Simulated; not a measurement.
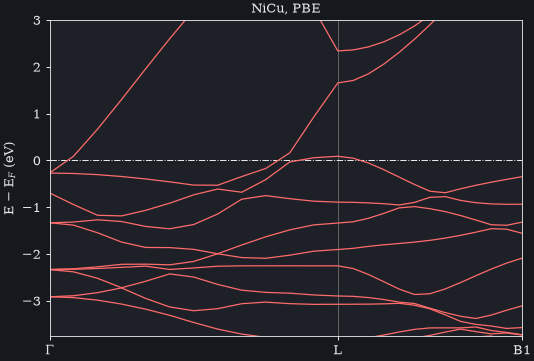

Band structure. Energies are counted from the Fermi level.

The input:

```yaml
crystal:
  lattice:
    - [1.2389857026, 0.7153287289, 4.0715166638]
    - [-1.2389857026, 0.7153287289, 4.0715166638]
    - [0.0, -1.4306574578, 4.0715166638]
  atoms:
    - { symbol: Cu, position: [0.0, 0.0, 0.0], spin: 0.6 }
    - { symbol: Ni, position: [0.5, 0.5, 0.5], spin: 1.0 }
kpoints:
  mp_grid: { grid: [12, 12, 12] }
  band_path:
    path:
      - [0.0, 0.0, 0.0]
      - [0.5, 0.0, 0.0]
      - [0.5, 0.1872448789, -0.1872448789]
    npoints: 12
scf:
  occupations: { method: fermi_dirac, width: 0.05 }
hamiltonian:
  xc: pbe
  pseudopotentials: { kind: all_electron, lapw: { basis_error: 0.001 } }
magnetization:
  spin_polarized: true
output:
  forces: true
  stress: true
  eigenvalues: true
```

System: NiCu, space group R-3m, 2 atoms in the primitive cell.

Computed with an electronic-structure code: PBE, all-electron LAPW, collinear spin, ferromagnetic start that ends with little or no moment, no spin-orbit coupling, 12×12×12 k mesh, Fermi-Dirac smearing of 0.05 eV.

Q: Is there a gap at the Fermi level?

A: A metal: bands cross the Fermi level along this path.

Q: On which lines of the path do bands cross the Fermi level?

A: Bands cross the Fermi level on every line of the path.

The cell is at 8 GPa in this functional. The cell comes from a database of computed structures, and whether it is the stable form of this composition wasn't checked. Bands are joined in order of energy, so crossings between the computed points show as kinks or gaps. In reduced coordinates of the cell that was run, L is (0.5, 0, 0) and B1 is (0.5, 0.187, −0.187).

The PBE band structure behind this (2 atoms in its input) took 92 s of wall time on 2 threads of Intel Xeon at 2.7 GHz, with a peak memory of 1 GiB. The command was `dft run input.yaml --threads 2 --pin off --max-ram 6144MiB --backend cpu --events-out ev --progress --plain --runs-dir out`. The host was shared with other jobs. The program was a development build.
